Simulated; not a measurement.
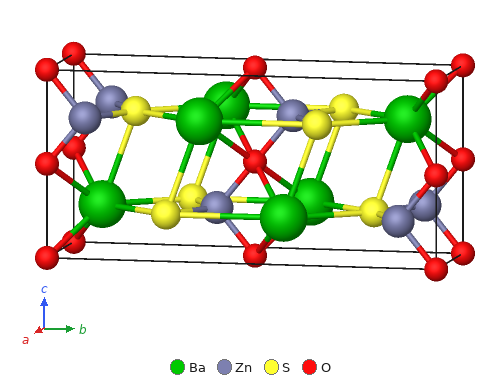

Ball-and-stick drawing of the structure, looking slightly off an axis. Thin lines show the conventional unit cell, with boundary atoms drawn in all their periodic places. Cell: a = 4.01 Å, b = 13.01 Å, c = 6.19 Å, α = 90.00°, β = 90.00°, γ = 90.00°.

Where the cell comes from: a measured structure from the Crystallography Open Database, scaled to 103.7 % of the listed volume. No relaxation was applied. An electronic-structure calculation with the program was run on it.

> Explain the picture.

It has the composition BaZnSO. Its lattice is base-centred orthorhombic, its space group Cmcm (No. 63). Cell content 4 Ba, 4 Zn, 4 S, 4 O; Z = 4. Zn is linked to two S and two O in a distorted tetrahedral arrangement (about 2.4 Å to S, 2.0 Å to O). The neighbours of S are five Ba and two Zn (about 3.3 to 3.9 Å to Ba, 2.4 Å to Zn). The O atoms are each bonded to four Ba and two Zn in a distorted octahedral arrangement (about 2.9 Å to Ba, 2.0 Å to Zn). With all bonds counted the structure is a three-dimensional framework. Leaving out the bonds to Ba, what remains is ZnSO layers parallel to (010).

Run with an electronic-structure code, DFT, PAW plane waves, r2SCAN and these settings: a cutoff energy of 500 eV, k-points about 0.25 Å⁻¹ apart, Gaussian smearing of 0.15 eV, no spin polarisation.

> How large a gap does the method give, if there is one?

A semiconductor at this level, with a gap of 2.74 eV on the k-mesh.

> List the Bader charges.

Ba +1.53 e; Zn +1.06 e; S -1.20 e; O -1.39 e.

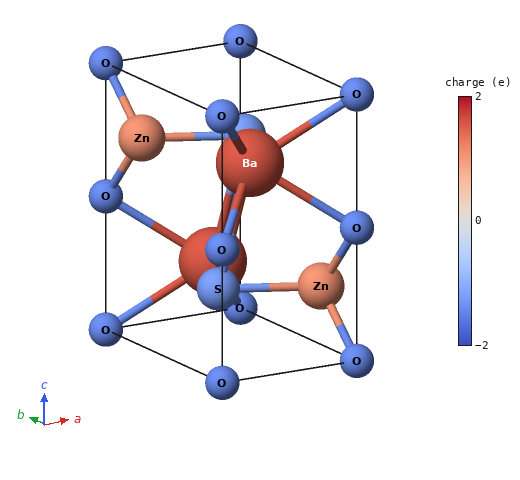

The atoms coloured by those charges. The run's cell of 8 atoms is drawn, so axes and origin can differ from the first picture.

> Is this an equilibrium geometry for the method given?

No. The largest force is 0.29 eV/Å, on S. The pressure is -2.8 GPa, so the cell would contract.

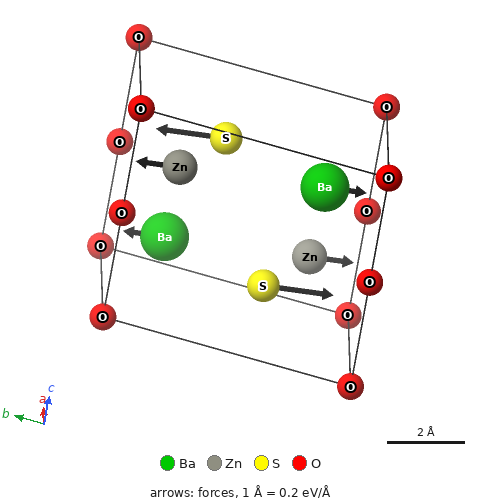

The forces as arrows. The run's cell of 8 atoms is drawn, so axes and origin can differ from the first picture.

Run time: the run behind this (8 atoms in its input) took 86 s (wall time) on one thread (processor not recorded). The program was a development build.
